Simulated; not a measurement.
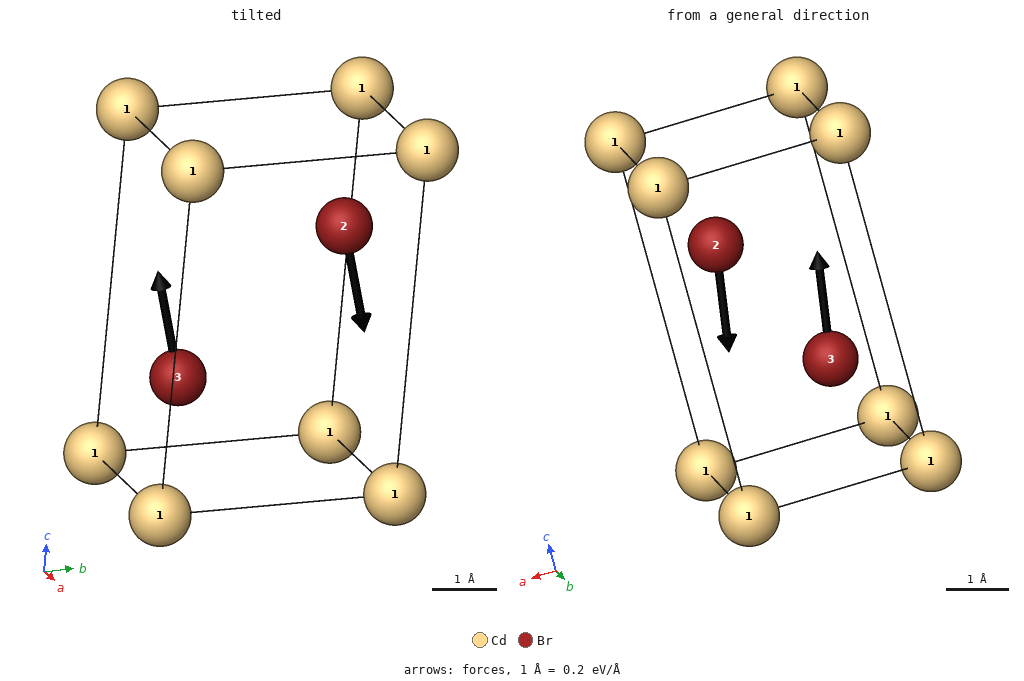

Crystal structure, spheres-only style, seen slightly off an axis and from a general direction. Lines trace the edges of the cell (the run's own, in a reduced setting). The arrows are the computed forces on the atoms.

System: CdBr2. Run with DFT LDA, scalar-relativistic, plane waves, PAW and these settings: plane waves up to 420 eV, k-points about 0.21 Å⁻¹ apart, Gaussian smearing of 0.05 eV, no spin polarisation.

> Is the structure at rest?

No. The atoms still feel forces of up to about 0.28 eV/Å, far above a usual threshold of 0.01 to 0.03 eV/Å.

> Where does the largest force act?

Br2 and Br3, about 0.28 eV/Å.

Origin of the cell: a structure as deposited in the Crystallography Open Database. The cell was then strained or its atoms displaced on purpose. The program was used for an electronic-structure calculation on it.

Time and hardware: the LDA single point behind this (3 atoms in its input) took 5.6 s on one thread (processor not recorded). The program was a development build.
